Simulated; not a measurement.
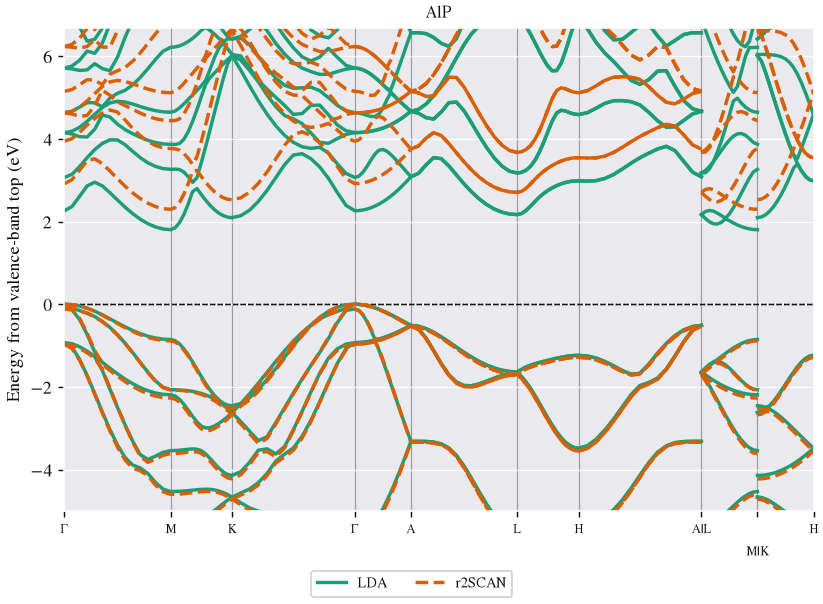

Band structures of wurtzite AlP, space group P6_3mc, 4 atoms in the cell (a = 3.863 Å, c = 6.341 Å (hexagonal axes)), by two methods on the same cell. Each is counted from its own valence-band top.

How do the methods compare?

LDA gives a gap of 1.80 eV along the path and r2SCAN gives a gap of 2.29 eV along the path. Over the top 3 filled bands the two differ by 0.03 eV on average.

Settings. LDA: built-in PAW, no spin polarisation, no spin-orbit coupling, 8×8×4 k mesh, 420 eV cutoff, Fermi-Dirac smearing of 0.05 eV. r2SCAN: built-in PAW, no spin polarisation, no spin-orbit coupling, 8×8×4 k mesh, 500 eV cutoff, Fermi-Dirac smearing of 0.05 eV.

The PAW data sets were made with another functional. LDA, GGA and most meta-GGA functionals understate gaps. The usual form of AlP is zincblende.

Wall time of the runs with 4 atoms in the input: LDA band structure, 11 s; r2SCAN band structure, 14 s. They ran on one thread of Intel Xeon at 2.3 GHz. This isn't a like-for-like benchmark. The hosts were shared with other jobs. The program was a development build.
